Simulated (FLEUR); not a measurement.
## GaN: 5 runs along one coordinate

System: GaN (F-43m, 2 atoms in the cell).
Method: Kohn-Sham DFT of a periodic cell, AM05, all-electron, no spin polarisation (FLEUR MaX-R8.1 (later development tree)).

The 5 runs differ only in the geometry, by an even scaling of the cell at fixed fractional positions. The structure derives from a Materials Project entry.

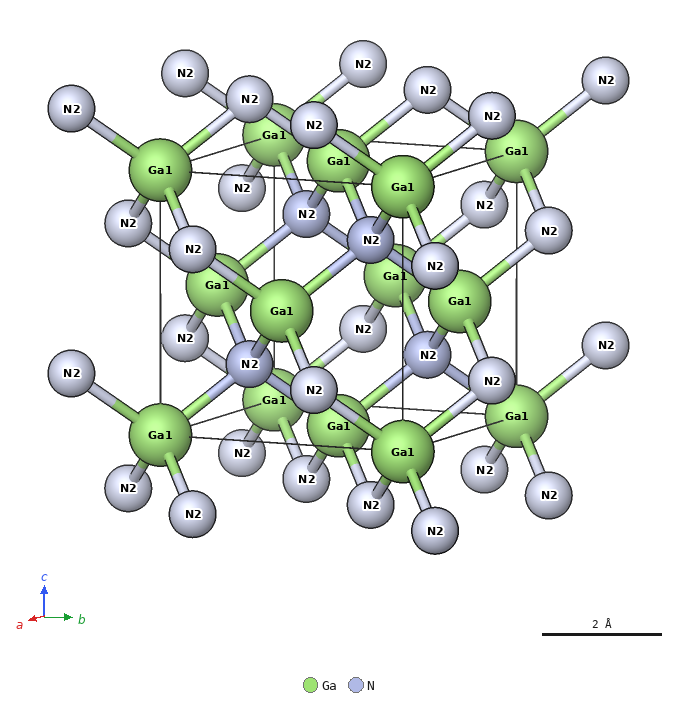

Figure 1. The structure of run 3 (ball-and-stick view of the cell 4 times as large as that of the calculation, set on its symmetry axes, seen at an oblique angle; neighbours outside the cell are drawn fainter; atoms are numbered from 1 in the order of the input).

## Input of run 3
```
<?xml version="1.0" encoding="UTF-8" standalone="no"?>
<fleurInput fleurInputVersion="0.39">
   <comment>
      GaN                                                                                                 
   </comment>
   <calculationSetup>
      <cutoffs Kmax="5.21" Gmax="16.2" GmaxXC="16.2" numbands="0"/>
      <scfLoop itmax="60" minDistance="0.00001" maxIterBroyd="15" imix="Anderson" alpha="0.05" precondParam="0.0" spinf="2.0" sdNocoIR="T"/>
      <coreElectrons ctail="T" frcor="F" kcrel="0" coretail_lmax="0"/>
      <xcFunctional name="LibXC" relativisticCorrections="F">
         <LibXCName exchange="gga_x_am05" correlation="gga_c_am05"/>
      </xcFunctional>
      <magnetism jspins="1"/>
      <soc l_soc="F" theta="0.0" phi="0.0" spav="F"/>
      <expertModes spex="0" secvar="F"/>
      <geometryOptimization l_f="F" forcealpha="1.0" forcemix="BFGS" epsdisp="0.00001" epsforce="0.00001"/>
      <ldaU l_linMix="F" mixParam="0.05" spinf="1.0"/>
   </calculationSetup>
   <cell>
      <bzIntegration valenceElectrons="26.0" mode="hist" fermiSmearingEnergy="0.00183747">
         <kPointListSelection listName="default-1"/>
         <!-- k-points included here -->
         <xi:include xmlns:xi="http://www.w3.org/2001/XInclude" href="kpts.xml"> </xi:include>
      </bzIntegration>
      <!-- symmetry operations included here -->
      <xi:include xmlns:xi="http://www.w3.org/2001/XInclude" href="sym.xml"> </xi:include>
      <bulkLattice scale="1.0000000000">
         <bravaisMatrix>
            <row-1>    0.0000000000000000     4.2584989697947204     4.2584989697947204</row-1>
            <row-2>    4.2584989697947204     0.0000000000000000     4.2584989697947204</row-2>
            <row-3>    4.2584989697947204     4.2584989697947204     0.0000000000000000</row-3>
         </bravaisMatrix>
      </bulkLattice>
   </cell>
   <atomSpecies>
      <species name="Gallium (Ga)" element="Ga" atomicNumber="31">
         <mtSphere radius="1.88" gridPoints="641" logIncrement="0.019"/>
         <atomicCutoffs lmax="8" lnonsphr="6"/>
         <electronConfig flipSpins="F">
            <coreConfig>(1s1/2) (2s1/2) (2p1/2) (2p3/2)</coreConfig>
            <valenceConfig>(3s1/2) (3p1/2) (3p3/2) (4s1/2) (3d3/2) (3d5/2) (4p1/2) (4p3/2)</valenceConfig>
            <stateOccupation state="(4p1/2)" spinUp="0.166667" spinDown="0.166667"/>
            <stateOccupation state="(4p3/2)" spinUp="0.333333" spinDown="0.333333"/>
         </electronConfig>
         <energyParameters s="4" p="4" d="3" f="4"/>
         <lo type="SCLO" l="0" n="3" eDeriv="0"/>
         <lo type="SCLO" l="1" n="3" eDeriv="0"/>
         <lo type="SCLO" l="1" n="3" eDeriv="1"/>
         <lo type="HELO" l="2" n="4" eDeriv="0"/>
         <lo type="HELO" l="2" n="4" eDeriv="1"/>
         <lo type="SCLO" l="3" n="4" eDeriv="2"/>
      </species>
      <species name="Nitrogen (N)" element="N" atomicNumber="7">
         <mtSphere radius="1.44" gridPoints="489" logIncrement="0.021"/>
         <atomicCutoffs lmax="8" lnonsphr="6"/>
         <electronConfig flipSpins="F">
            <coreConfig>(1s1/2)</coreConfig>
            <valenceConfig>(2s1/2) (2p1/2) (2p3/2)</valenceConfig>
            <stateOccupation state="(2p1/2)" spinUp="0.500000" spinDown="0.500000"/>
            <stateOccupation state="(2p3/2)" spinUp="1.000000" spinDown="1.000000"/>
         </electronConfig>
         <energyParameters s="2" p="2" d="3" f="4"/>
         <lo type="SCLO" l="0" n="2" eDeriv="2"/>
         <lo type="SCLO" l="1" n="2" eDeriv="2"/>
         <lo type="SCLO" l="2" n="3" eDeriv="2"/>
      </species>
   </atomSpecies>
   <atomGroups>
      <atomGroup species="Gallium (Ga)">
         <relPos label="                   1">.0000000000 .0000000000 .0000000000</relPos>
         <force calculate="T" relaxXYZ="TTT"/>
      </atomGroup>
      <atomGroup species="Nitrogen (N)">
         <relPos label="                   2">1.000/4.000 1.000/4.000 1.000/4.000</relPos>
         <force calculate="T" relaxXYZ="TTT"/>
      </atomGroup>
   </atomGroups>
   <output dos="F" band="F" slice="F">
      <checks vchk="F" cdinf="F"/>
      <bandDOS minEnergy="-.5*Htr" maxEnergy="0.5*Htr" sigma="0.015" storeEVData="T"/>
      <vacuumDOS vacdos="F" integ="F" star="F" nstars="0" locx1="0.0" locy1="0.0" locx2="0.0" locy2="0.0" nstm="0" tworkf="0.0"/>
      <unfoldingBand unfoldBand="F" supercellX="1" supercellY="1" supercellZ="1"/>
      <plotting iplot="0" polar="F">
         <plot TwoD="T" vec1="  1.0  0.0  0.0" vec2="  0.0  1.0  0.0" vec3="  0.0  0.0  1.0" zero="  0.0  0.0  0.0" file="plot"/>
      </plotting>
      <chargeDensitySlicing numkpt="0" minEigenval="0.0" maxEigenval="0.0" nnne="0" pallst="F"/>
      <specialOutput eonly="F"/>
      <moessbauerParams electricFieldGradient="T" isomerShift="T" coreHyperfine="T" valenceHyperfine="T"/>
      <magneticCircularDichroism mcd="F" energyLo="-10.0" energyUp="0.0"/>
   </output>
  <!-- We include the file relax.xml here to enable relaxations (see documentation) -->
  <xi:include xmlns:xi="http://www.w3.org/2001/XInclude" href="relax.xml"> <xi:fallback/> </xi:include>
</fleurInput>
```

Command:
```bash
inpgen -f crystal.txt -profile fastHighL; fleur_MPI
```

Lattice vectors (Å) and fractional positions of run 3:
```
   0.000000    2.253501    2.253501
   2.253501    0.000000    2.253501
   2.253501    2.253501    0.000000
Ga  0.000000  0.000000  0.000000
N   0.250000  0.250000  0.250000
```

Run 2 has the same physical settings and fractional positions; its lattice vectors (Å) are:
```
   0.000000    2.223044    2.223044
   2.223044    0.000000    2.223044
   2.223044    2.223044    0.000000
```

## Results, with one run withheld

| run | volume per atom (Å³) | free energy per atom, from the lowest run given (meV) | gap on the mesh (eV) |
| --- | --- | --- | --- |
| 1 | 10.757 | 20.68 | 2.16 |
| 2 | 10.986 | ? | ? |
| 3 | 11.444 | 0.00 | 1.77 |
| 4 | 11.902 | 13.24 | 1.53 |
| 5 | 12.131 | 26.38 | 1.41 |

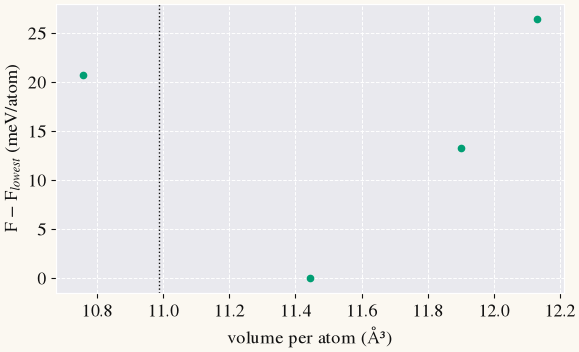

Figure 2. Free energy per atom of the runs given; the dotted line marks run 2.

Estimate the energy of run 2 from the others.

A quadratic polynomial in V^(−2/3) (the Birch–Murnaghan form), fitted to the 4 runs given, misses them by at most 0.03 meV per atom. With x = V^(−2/3) − 0.19584 Å⁻², it reads F = 1.1696 − 1480.3 x + 3.7994e+05 x² (meV per atom). At run 2 it gives 7.64 meV per atom, and the run itself gives 7.57. The fit has its minimum at 11.368 Å³ per atom, where V d²F/dV² gives 186 GPa: the bulk modulus at this level, since symmetry fixes the shape and the positions. The gap on the mesh goes, without turning, from 2.16 eV in run 1 to 1.41 eV in run 5; run 2 has 2.03 eV. These are gaps of this functional on this mesh, which can miss the band edges; they aren't the measured gap.

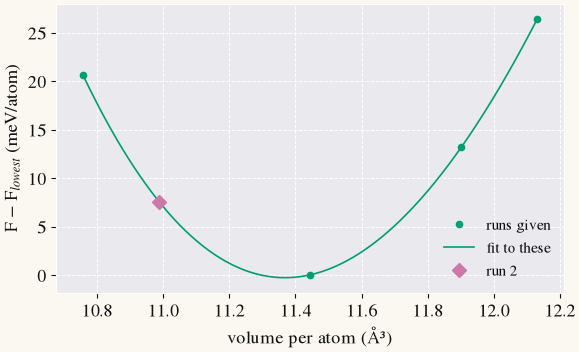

Figure 3. The fit and the withheld run.

## Output (run 2)
```
Welcome to FLEUR        (www.flapw.de)
      MaX-Release 8.1          (www.max-centre.eu)
 func_ids         135         120         135         120
The functional 'Armiento & Mattsson 05' is an exchange functional, it belongs to the 'GGA' family and is defined in the reference(s):
[1] R. Armiento and A. E. Mattsson.,  Phys. Rev. B 72, 085108 (2005)
[2] A. E. Mattsson, R. Armiento, J. Paier, G. Kresse, J. M. Wills, and T. R. Mattsson.,  J. Chem. Phys. 128, 084714 (2008)
The functional 'Armiento & Mattsson 05' is a correlation functional, it belongs to the 'GGA' family and is defined in the reference(s):
[1] R. Armiento and A. E. Mattsson.,  Phys. Rev. B 72, 085108 (2005)
[2] A. E. Mattsson, R. Armiento, J. Paier, G. Kresse, J. M. Wills, and T. R. Mattsson.,  J. Chem. Phys. 128, 084714 (2008)
 Using same functional for VXC and EXC

 ========== k-point set info ==========
 Selected k-point list: default-1
 k-point list type: mesh
 10 x 10 x 10
 Number of k points: 47

 ------------Calculation Setup---------------------------
 Number of MPI-tasks      :            1
 Number of PE/node        :            1
 Number of OMP-threads    :            1
 Most efficient MPI parallelization for:
           1          47
 Additional eigenvalue parallelization possible
 Number of basis functions:          448
 Approximate size of matrices (H+S) per k-point:         0.006 GB
 --------------------------------------------------------

 Iteration:     1   Distance:      24.33929488 me/bohr^3

 Iteration:     2   Distance:      20.95235887 me/bohr^3

 Iteration:     3   Distance:       7.92508537 me/bohr^3

 Iteration:     4   Distance:       4.43609168 me/bohr^3

 Iteration:     5   Distance:       3.35146693 me/bohr^3

 Iteration:     6   Distance:       0.37888104 me/bohr^3

 Iteration:     7   Distance:       0.36903489 me/bohr^3

 Iteration:     8   Distance:       0.03904256 me/bohr^3

 Iteration:     9   Distance:       0.03807457 me/bohr^3

 Iteration:    10   Distance:       0.00442561 me/bohr^3

 Iteration:    11   Distance:       0.00413824 me/bohr^3

 Iteration:    12   Distance:       0.00045217 me/bohr^3

 Iteration:    13   Distance:       0.00025695 me/bohr^3

 Iteration:    14   Distance:       0.00002185 me/bohr^3

 Iteration:    15   Distance:       0.00003526 me/bohr^3

 Iteration:    16   Distance:       0.00003067 me/bohr^3

 Iteration:    17   Distance:       0.00000772 me/bohr^3

 ********************************************************************
 Run finished successfully
 Stop message:
   all done
 ********************************************************************
```

Time and hardware: 5 timed runs behind this (AM05 equation of state; inputs of 2 atoms) took 62 to 79 s of wall time each (median 77 s), on one thread of Arm Neoverse V1. The hosts were shared with other jobs.
